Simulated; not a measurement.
**Single-point calculation of TaN (part 2 of 2)**

TaN (P-62m, 6 atoms in the cell); DFT r2SCAN+U, scalar-relativistic, plane waves, PAW, Ueff = 2 eV on Ta atom 1 d; Ueff = 2 eV on Ta atom 2 d; Ueff = 2 eV on Ta atom 3 d, spin-polarised; cutoff 500 eV, 4×4×6 k-mesh, Gaussian smearing of 0.05 eV, collinear spins. The structure derives from an entry of the Crystallography Open Database. It belongs to a series of runs on one base structure; here: random orbitals: harmonics, high filling.

### Output, continued
```
--- Per-component energies (eV) ---
  E_band       = -264.468551
  E_kinetic    = 1503.571320
  E_local      = -2032.156077  (includes V_loc(G=0)·N_el)
  E_nonlocal   = 178.936286
  E_hartree    = 690.631968
  E_xc         = -796.570494
  E_vxc        = -924.385863  (∫ρ·V_xc dr)
  E_hubbard    = 6.856029  (on-site DFT+U / exact-exchange correction)
  E_vhub       = 2.731805  (the Hubbard potential's part of the band-sum identity)
  E_paw        = -25656.625764  (= ΣΔE_a)
  E_vpaw       = -421.883230  (= ΣTr[D̂ρ^β])
  E_aug_tail   = 0.000296  (compensation charges beyond the density's cutoff)
  E_vtau       = 47.453047  (kinetic-family band-sum trace: ∫τ·v_τ [+ j·A + Jᵃ·Aᵃ] dr)
  E_ewald      = -4880.905716
  E_core_change = -2.357535  (= ΣΔE_core)
  E_smearing   = -0.003512  (= −TS)
  E_closure    = -0.000000  (closes the sum)
  Σ components = -30988.623200   (vs F -30988.623200, Δ=0.00e0)
--- Specified on-site occupations, and those of the state reported ---
  electrons in the specified blocks: 6.3000 specified, 10.9802 found
  site 0 (l=d) ↑: largest change of an orbital's occupation 0.6712; electrons 2.0000 specified, 1.8095 found; spectral distance 0.9511
  site 1 (l=d) ↑: largest change of an orbital's occupation 0.6712; electrons 2.0000 specified, 1.8095 found; spectral distance 0.9511
  site 2 (l=d) ↑: largest change of an orbital's occupation 0.6357; electrons 2.0000 specified, 1.8712 found; spectral distance 0.9548
  site 2 (l=d) ↓: largest change of an orbital's occupation 0.4789; electrons 0.1000 specified, 1.8712 found; spectral distance 0.8045
  site 0 (l=d) ↓: largest change of an orbital's occupation 0.4281; electrons 0.1000 specified, 1.8094 found; spectral distance 0.7750
  site 1 (l=d) ↓: largest change of an orbital's occupation 0.4281; electrons 0.1000 specified, 1.8094 found; spectral distance 0.7750
--- Forces (eV/Å), atoms counted from 1 ---
  atom   1  Ta    -0.00000459     0.00000879     0.00000000
  atom   2  Ta     0.00000181    -0.00001199     0.00000000
  atom   3  Ta     0.00000474     0.00000352    -0.00000000
  atom   4  N     -0.02707873     0.00000222    -0.00000000
  atom   5  N      0.01353803     0.02345137     0.00000000
  atom   6  N      0.01353877    -0.02344842     0.00000000
  max |Σ_I F_I| component: 5.48e-6 eV/Å
--- Stress (GPa, compression-positive) ---
        1.938778       0.000021       0.000000
        0.000021       1.938776       0.000000
        0.000000       0.000000       2.946114
  P = ⅓ Tr σ = 2.2746 GPa (22.746 kbar)
--- Band table (eV; the first three rows and the last of 80) ---
  k-point 0 ↑: bands = ["-51.7353", "-51.6863", "-51.0651", "-17.8837", "-17.8837", "-17.5218", "-17.5218", "-17.3196", "-17.2078", "-17.0696", "-17.0696", "-16.4079", "0.4005", "3.1370", "3.1370", "10.1015", "12.9317", "12.9317", "13.0476", "13.8738", "13.8738", "14.6013", "14.6013", "15.1399", "16.2276", "17.7805", "18.9636", "18.9636", "20.7991", "20.7991", "21.6931", "21.9372", "21.9372", "22.5139", "23.3943", "23.3943"]
  k-point 1 ↑: bands = ["-51.7236", "-51.6755", "-51.0543", "-17.8459", "-17.8459", "-17.5469", "-17.4820", "-17.4820", "-17.4088", "-17.0667", "-17.0667", "-16.5919", "0.9026", "3.0169", "3.0170", "10.9924", "12.5392", "12.5392", "13.2247", "13.6712", "13.6712", "14.1890", "14.4153", "14.4153", "17.1600", "18.2576", "18.2577", "18.9784", "21.5626", "21.5626", "21.9982", "21.9982", "22.1420", "23.0347", "23.6619", "23.6619"]
  k-point 2 ↑: bands = ["-51.6989", "-51.6534", "-51.0327", "-17.9786", "-17.7946", "-17.7703", "-17.7703", "-17.3954", "-17.3954", "-17.0678", "-17.0678", "-16.9453", "2.0132", "2.7530", "2.7530", "11.4360", "11.9123", "11.9123", "12.8850", "12.8850", "12.9692", "14.6431", "14.6431", "14.7928", "17.4728", "17.4728", "19.8514", "21.6380", "21.6890", "21.6890", "22.2584", "22.2584", "23.3070", "23.5577", "23.5577", "24.2423"]
  k-point 39 ↓: bands = ["-51.6697", "-51.6565", "-51.0195", "-18.1421", "-18.0479", "-17.7615", "-17.6621", "-17.4476", "-17.3162", "-17.0871", "-17.0733", "-17.0450", "2.3449", "2.7319", "3.0112", "10.8730", "11.7627", "11.8756", "12.0311", "12.5834", "13.3052", "14.1102", "14.8002", "15.6090", "16.5393", "17.7549", "18.9565", "20.4502", "21.5361", "23.2964", "23.3290", "23.5149", "23.5965", "24.2331", "24.9083", "25.6709"]
Occupation matrices written to [file]
--- Löwdin populations: 6 sites ---
  site symbol       q [e]    m [muB]
     0     Ta     12.0598     0.0000
     1     Ta     12.0598     0.0000
     2     Ta     12.3141     0.0000
     3      N      5.7548    -0.0000
     4      N      5.7548    -0.0000
     5      N      5.7548    -0.0000
  spilling = 0.005594 (of n_electrons = 54.000000)
--- Occupation matrices: 3 shells (run DFT+U table (all-electron-ortho-atomic); ε = 1.16e-3) ---
  Ta0 d_5D: site group C3h (-6)
  Ta0 d_5D up     Tr n = 1.8095  λ = 0.299 0.299 0.382 0.382 0.448  [2× xz 0.50 E''(1.00) | 2× x2-y2 0.50 E'(1.00) | z2 1.00 A'(1.00)]
  Ta0 d_5D dn     Tr n = 1.8094  λ = 0.299 0.299 0.382 0.382 0.448  [2× xz 0.50 E''(1.00) | 2× x2-y2 0.50 E'(1.00) | z2 1.00 A'(1.00)]
  specified occupation → Ta0 d_5D up: matrix, ‖Δ‖_F = 1.0901, Tr Δ = +0.1905, displaced = 1.1641, d_λ = 0.9511; orbital distance = 1.5811
  specified occupation → Ta0 d_5D dn: matrix, ‖Δ‖_F = 0.7750, Tr Δ = -1.7094, displaced = 0.8547, d_λ = 0.7750; orbital distance = 0.0000
  Ta1 d_5D: site group C3h (-6)
  Ta1 d_5D up     Tr n = 1.8095  λ = 0.299 0.299 0.382 0.382 0.448  [2× xz 0.50 E''(1.00) | 2× x2-y2 0.50 E'(1.00) | z2 1.00 A'(1.00)]
  Ta1 d_5D dn     Tr n = 1.8094  λ = 0.299 0.299 0.382 0.382 0.448  [2× xz 0.50 E''(1.00) | 2× x2-y2 0.50 E'(1.00) | z2 1.00 A'(1.00)]
  specified occupation → Ta1 d_5D up: matrix, ‖Δ‖_F = 1.0901, Tr Δ = +0.1905, displaced = 1.1641, d_λ = 0.9511; orbital distance = 1.5811
  specified occupation → Ta1 d_5D dn: matrix, ‖Δ‖_F = 0.7750, Tr Δ = -1.7094, displaced = 0.8547, d_λ = 0.7750; orbital distance = 0.0000
  Ta2 d_5D: site group D3h (-6m2)
  Ta2 d_5D up     Tr n = 1.8712  λ = 0.334 0.334 0.352 0.352 0.499  [2× x2-y2 0.50 E'(1.00) | 2× xz 0.50 E''(1.00) | z2 1.00 A1'(1.00)]
  Ta2 d_5D dn     Tr n = 1.8712  λ = 0.334 0.334 0.352 0.352 0.499  [2× x2-y2 0.50 E'(1.00) | 2× xz 0.50 E''(1.00) | z2 1.00 A1'(1.00)]
  specified occupation → Ta2 d_5D up: matrix, ‖Δ‖_F = 0.9721, Tr Δ = +0.1288, displaced = 1.0424, d_λ = 0.9548; orbital distance = 1.2247
  specified occupation → Ta2 d_5D dn: matrix, ‖Δ‖_F = 0.8045, Tr Δ = -1.7712, displaced = 0.8856, d_λ = 0.8045; orbital distance = 0.0000
  Tr n, λ and their labels are of the run-group-symmetrised matrices; stabiliser: 24 of 24 elements of G0×{1,Θ} (closed), max defect 4.9e-6 at τ = 2.5e-4
```

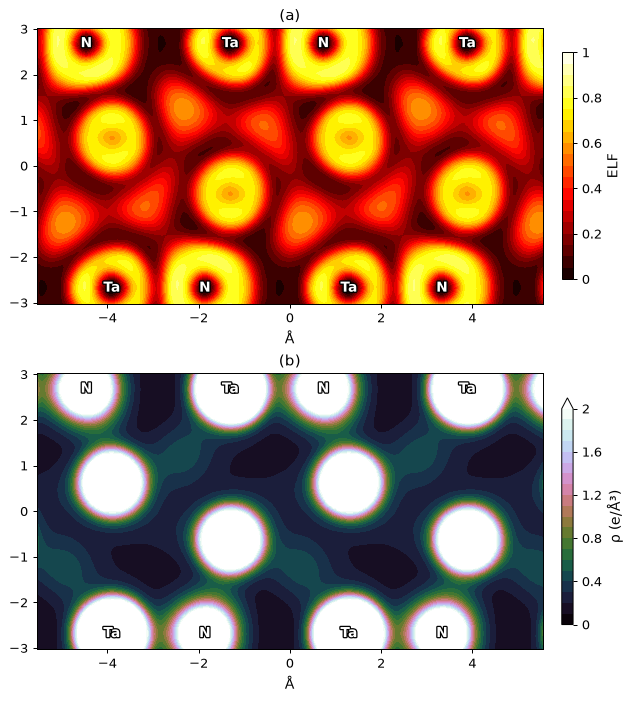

Fig. 1: (a) electron localisation function; (b) valence charge density (pseudo) on the (101) plane of the conventional cell. The section cuts through Ta and N sites. Ta–N (2.04 Å): the density is about 0.87 e/Å³ at the midpoint; the ELF is about 0.30 at the midpoint; a polar contact without a shared pair, in a metal. Away from the nuclei the density in this plane falls to 0.11 e/Å³ at its lowest. The strong features right at Ta lie inside the PAW spheres (semicore, d or f shells) and say nothing about bonding. The fields are those of the smooth PAW valence density.

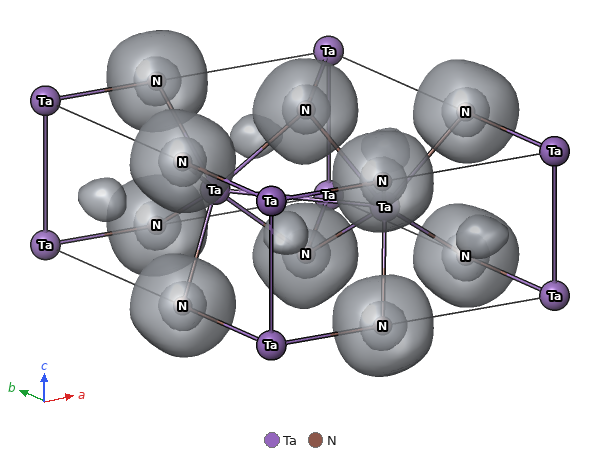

Fig. 2: Isosurface of the electron localisation function at 0.65 (grey), seen at an oblique angle. Only the valence region is drawn (cores and ρ < 0.01 e/Å³ removed). Sticks mark near contacts. The outline is the cell set on symmetry axes. Profiles from the grid: Ta–N (2.04 Å): the ELF is about 0.30 at the midpoint; a polar contact without a shared pair, in a metal. Ta–Ta (2.91 Å): the ELF is about 0.25 at the midpoint (no shared electron pair).

The run was set up as follows.

### Input
```yaml
crystal:
  lattice:
    - [5.19600015, 0.0, 0.0]
    - [-2.59800008, 4.49986813, 0.0]
    - [0.0, 0.0, 2.9109996]
  atoms:
    - { symbol: Ta, position: [0.3333333333, 0.6666666667, 0.5], spin: 2.0 }
    - { symbol: Ta, position: [0.6666666667, 0.3333333333, 0.5], spin: 2.0 }
    - { symbol: Ta, position: [0.0, 0.0, 0.0], spin: 2.0 }
    - { symbol: "N", position: [0.39285, 0.0, 0.0] }
    - { symbol: "N", position: [0.60715, 0.60715, 0.0] }
    - { symbol: "N", position: [0.0, 0.39285, 0.0] }
basis:
  ecutwfc: 500
  ecutrho_ratio: 4
kpoints:
  mp_grid: { grid: [4, 4, 6] }
hamiltonian:
  xc: r2scan
  hubbard:
    sites:
      - { site: 0, l: d, u_eff: 2.0, starting_ns: [{ spin: up, occupation_matrix: s0up }, { spin: down, occupation_matrix: s0down }] }
      - { site: 1, l: d, u_eff: 2.0, starting_ns: [{ spin: up, occupation_matrix: s1up }, { spin: down, occupation_matrix: s1down }] }
      - { site: 2, l: d, u_eff: 2.0, starting_ns: [{ spin: up, occupation_matrix: s2up }, { spin: down, occupation_matrix: s2down }] }
    occupation_matrices:
      s0up:
        matrix:
          - [0.02, 0.0, 0.0, 0.0, 0.0]
          - [0.0, 0.02, 0.0, 0.0, 0.0]
          - [0.0, 0.0, 0.97, 0.0, 0.0]
          - [0.0, 0.0, 0.0, 0.97, 0.0]
          - [0.0, 0.0, 0.0, 0.0, 0.02]
      s0down:
        matrix:
          - [0.02, 0.0, 0.0, 0.0, 0.0]
          - [0.0, 0.02, 0.0, 0.0, 0.0]
          - [0.0, 0.0, 0.02, 0.0, 0.0]
          - [0.0, 0.0, 0.0, 0.02, 0.0]
          - [0.0, 0.0, 0.0, 0.0, 0.02]
      s1up:
        matrix:
          - [0.02, 0.0, 0.0, 0.0, 0.0]
          - [0.0, 0.02, 0.0, 0.0, 0.0]
          - [0.0, 0.0, 0.97, 0.0, 0.0]
          - [0.0, 0.0, 0.0, 0.02, 0.0]
          - [0.0, 0.0, 0.0, 0.0, 0.97]
      s1down:
        matrix:
          - [0.02, 0.0, 0.0, 0.0, 0.0]
          - [0.0, 0.02, 0.0, 0.0, 0.0]
          - [0.0, 0.0, 0.02, 0.0, 0.0]
          - [0.0, 0.0, 0.0, 0.02, 0.0]
          - [0.0, 0.0, 0.0, 0.0, 0.02]
      s2up:
        matrix:
          - [0.97, 0.0, 0.0, 0.0, 0.0]
          - [0.0, 0.02, 0.0, 0.0, 0.0]
          - [0.0, 0.0, 0.02, 0.0, 0.0]
          - [0.0, 0.0, 0.0, 0.97, 0.0]
          - [0.0, 0.0, 0.0, 0.0, 0.02]
      s2down:
        matrix:
          - [0.02, 0.0, 0.0, 0.0, 0.0]
          - [0.0, 0.02, 0.0, 0.0, 0.0]
          - [0.0, 0.0, 0.02, 0.0, 0.0]
          - [0.0, 0.0, 0.0, 0.02, 0.0]
          - [0.0, 0.0, 0.0, 0.0, 0.02]
    ns_hold: { iters: 5 }
scf:
  occupations: { method: gaussian, width: 0.05 }
  lower_state_search: "off"
  max_iter: 150
output:
  forces: true
  stress: true
  eigenvalues: true
  populations: true
  hubbard: { sites: [{ site: 0, l: d }, { site: 1, l: d }, { site: 2, l: d }] }
  write_density: true
  write_potential: true
  elf: true
  volumetric_format: npy
magnetization:
  spin_polarized: true
```

Command:
```bash
dft run input.yaml --threads 8 --pin off --max-ram 12288MiB --backend cpu --events-out ev --progress --plain --runs-dir out
```

### Results in brief

- outcome: converged
- space group (tolerance 0.01 Å): P-62m (189)
- electrons treated: 54
- free energy: −30988.6232 eV
- Fermi energy: 19.977 eV
- gap on the k-point mesh: none (metallic)
- net moment of the cell: 0.00 μB
- integrated absolute moment: 0.00 μB
- pressure: 2.27 GPa
- largest force (length of the vector): 0.027 eV/Å
- hardware: 8 threads of Arm Neoverse V2, 24 GiB of memory available, shared host
- wall time: 20 s (CPU time 2.6 min)
- peak memory: 0.71 GiB

### Remarks

The program warns: starting moments were lost or changed; the typed occupations were not kept; no lower state was ruled out; the occupation matrices lower the symmetry. Spin–orbit coupling is left out, which matters for Ta.
